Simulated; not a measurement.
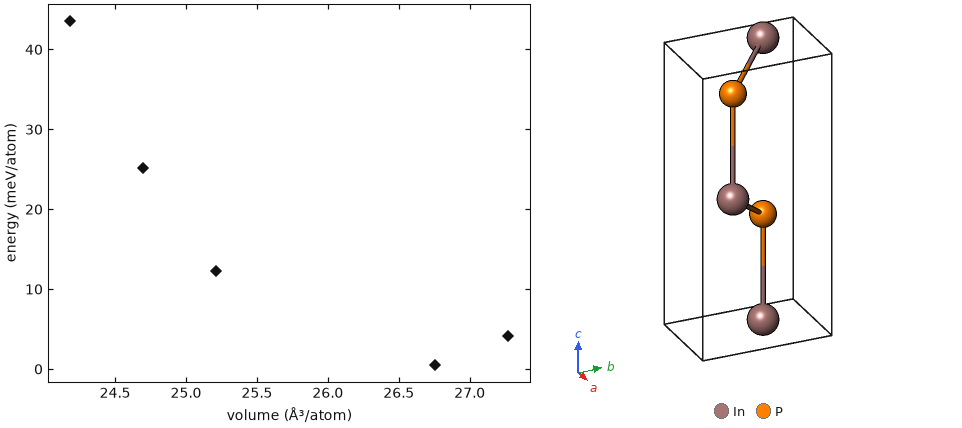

Plotted: energy against volume for InP, space group P6_3mc (No. 186). The conventional cell is drawn beside the plot.

Cell as given: a = 4.168 Å, b = 4.168 Å, c = 6.840 Å, α = 90.00°, β = 90.00°, γ = 120.00°; 4 atoms.

Method: plane-wave DFT, no spin polarisation; energies at scaled volumes of the given cell, shape and fractions fixed, counted from the fit's minimum, third-order Birch-Murnaghan fit. Level: PBE.

| setting | value |
| --- | --- |
| k mesh | 7×7×4 |
| occupations | Fermi–Dirac |
| smearing width | 0.05 eV |
| potentials | PseudoDojo standard |
| wave cutoff | 952.4 eV |
| density cutoff | 3810 eV |

The points at volume 25.73 Å³/atom and 26.24 Å³/atom are left out of the plot. What values does the calculation give there?

| volume (Å³/atom) | energy (meV/atom) |
| --- | --- |
| 25.73 | 4.14 |
| 26.24 | 0.39 |

Limits of the calculation: the atomic fractions, and in a volume scan the shape, are frozen while scaling, which makes layered, chain and framework solids too stiff.

Run time: the PBE equation of state behind this (4 atoms in its input) needed 50 s of wall time on 2 threads of Arm Neoverse V2. The host was shared, so the time is rough. The program was a development build.
